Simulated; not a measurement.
**GaP: density, localisation and related maps**

Input

```
crystal:
  lattice:
    - [-3.8845647977, 0.0, 0.0]
    - [0.0, 6.7282635949, 0.0]
    - [1.9422823988, -1.1213772658, -6.4350460939]
  atoms:
    - { symbol: Ga, position: [0.3466225896, 0.7822075299, 0.6932451791] }
    - { symbol: Ga, position: [0.8466225896, 0.2822075299, 0.6932451791] }
    - { symbol: Ga, position: [0.1533774104, 0.7177924701, 0.3067548209] }
    - { symbol: Ga, position: [0.6533774104, 0.2177924701, 0.3067548209] }
    - { symbol: P, position: [0.9137418974, 0.9712472991, 0.8274837948] }
    - { symbol: P, position: [0.4137418974, 0.4712472991, 0.8274837948] }
    - { symbol: P, position: [0.5862581026, 0.5287527009, 0.1725162052] }
    - { symbol: P, position: [0.0862581026, 0.0287527009, 0.1725162052] }
basis:
  ecutwfc: 420
kpoints:
  mp_grid: { grid: [8, 4, 8] }
hamiltonian:
  xc: pbe
scf:
  occupations: { method: gaussian, width: 0.05 }
output:
  forces: true
  stress: true
  eigenvalues: true
  write_density: true
  write_potential: true
  elf: true
  volumetric_format: npy
```

Launched as:

```sh
dft run input.yaml --threads 1 --pin off --max-ram 2560MiB --backend cpu --events-out ev --progress --plain --runs-dir out
```

Space group R-3m; a cell that goes back to a database of computed crystals (as listed there, or changed since), not necessarily the ambient phase.

These are results of an electronic-structure code, DFT PBE, scalar-relativistic, plane waves, PAW, not measurements.

In a PAW calculation such maps are meaningful between the atoms, not at the nuclei.

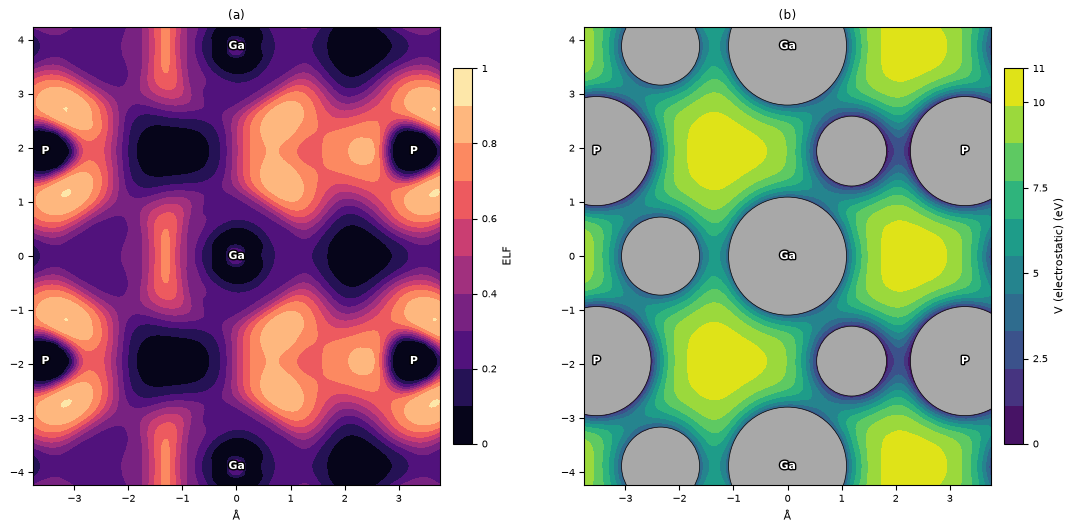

Figure 1. (a) electron localisation function; (b) electrostatic potential (local pseudopotential plus Hartree) felt by an electron on the (110) plane of the calculation cell. Grey discs cover the atomic cores in the potential map.

Read the bonding off the picture.

- The section cuts through Ga and P sites.
- Atoms just off the plane (Ga, 0.8 Å away and P, 0.8 Å away) can leave unmarked features too.
- Outside the cores the potential energy rises away from the atoms and is highest about 2.2 Å from the nearest atoms; its zero is arbitrary.

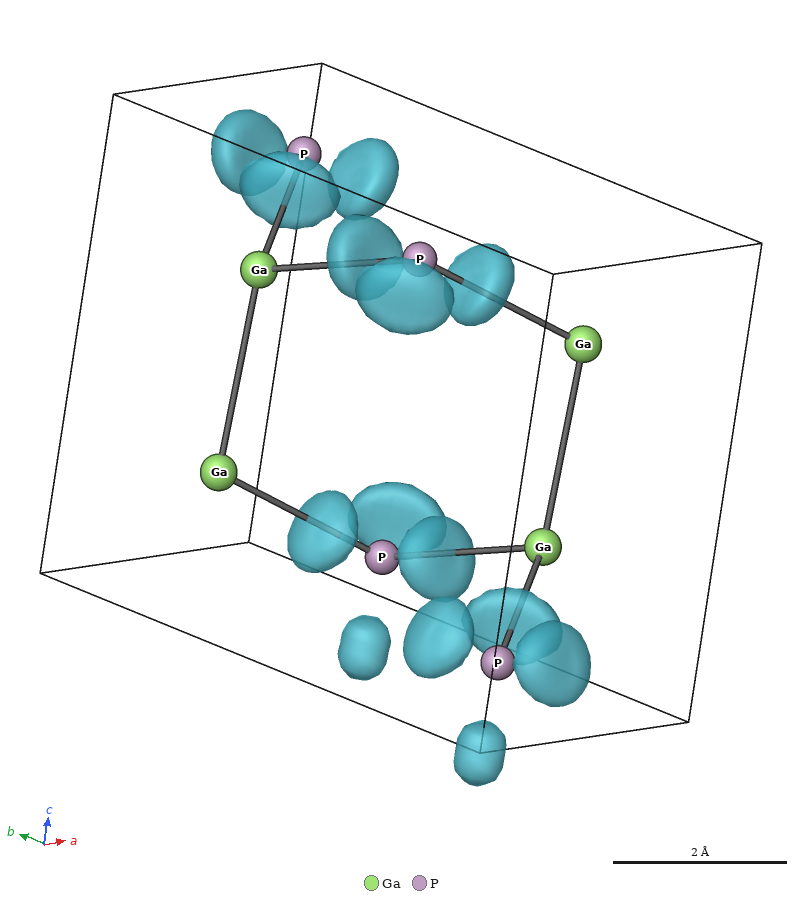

Figure 2. Isosurface of the ELF at 0.85 (cyan), seen at an oblique angle. Only the valence region is drawn (cores and ρ < 0.01 e/Å³ removed). Sticks mark near contacts.

Identify the bonds, lone pairs and shells in this picture.

The surface consists of two regions between bonded P–P atoms (shared pairs) and twelve lobes of the valence shell of P pointing towards Ga (polar bonds), counted in one cell of 8 atoms. Any copies at cell faces, edges or corners count once.


P–P (2.22 Å): the ELF peaks at about 0.90 between the atoms (localised, covalent bonding). Ga–P (2.40 Å): the ELF peaks at about 0.90 in the valence shell of P, 0.8 Å from its nucleus, and is about 0.75 at the midpoint.

Does the calculation give a band gap?

It is gapped, with a Kohn–Sham gap of 0.80 eV on the k-point mesh, an upper bound to the gap of this method.

Timing: the PBE single point behind this (8 atoms in its input) needed 29 s (wall time) on one thread of AMD EPYC 7R13 (Zen 3), with a peak memory of 0.7 GiB. The host was shared, and the program was a development build.
